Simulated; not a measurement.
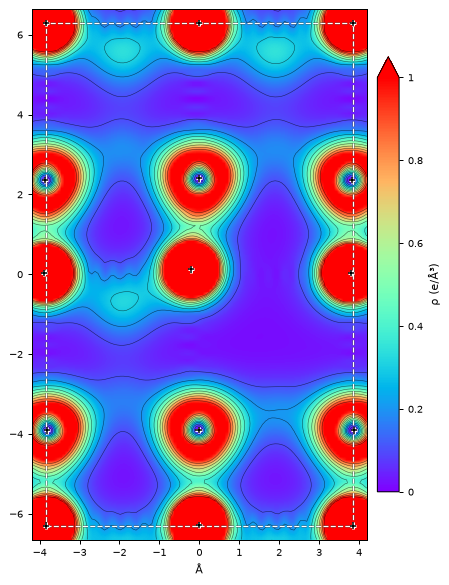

The valence pseudo-density on a plane through atoms (crosses mark nuclei in the plane).

Level of theory: DFT PBE, scalar-relativistic, plane waves, PAW.

Candidates:
A. ZrS2, a = 3.69 Å, b = 3.69 Å, c = 6.76 Å, α = 90.00°, β = 90.00°, γ = 120.00°. Space group P-3m1; a cell that goes back to a database of computed crystals (as listed there, or changed since), not necessarily the ambient phase.
B. Zn16S15 (cell charge +1, with a compensating background) (cell with a defect), a = 7.69 Å, b = 7.69 Å, c = 12.59 Å, α = 90.00°, β = 90.00°, γ = 120.00°. Spin-polarised.

### Which system is this?

Candidate B: Zn16S15 on the (100) plane of the calculation cell, which holds Zn and S. Zn–S (2.29 Å): ρ is about 0.53 e/Å³ halfway. Zn–S (2.34 Å): the density is about 0.48 e/Å³ at the midpoint.

Of two timed runs behind this (inputs of 3 to 31 atoms), the shorter needed 1.4 s of wall time and the longer 2.7 min, on 4 threads of Intel Xeon 6975P-C (Granite Rapids) or virtual AMD Turin (Zen 5). The hosts were shared with other jobs. The program was a development build.
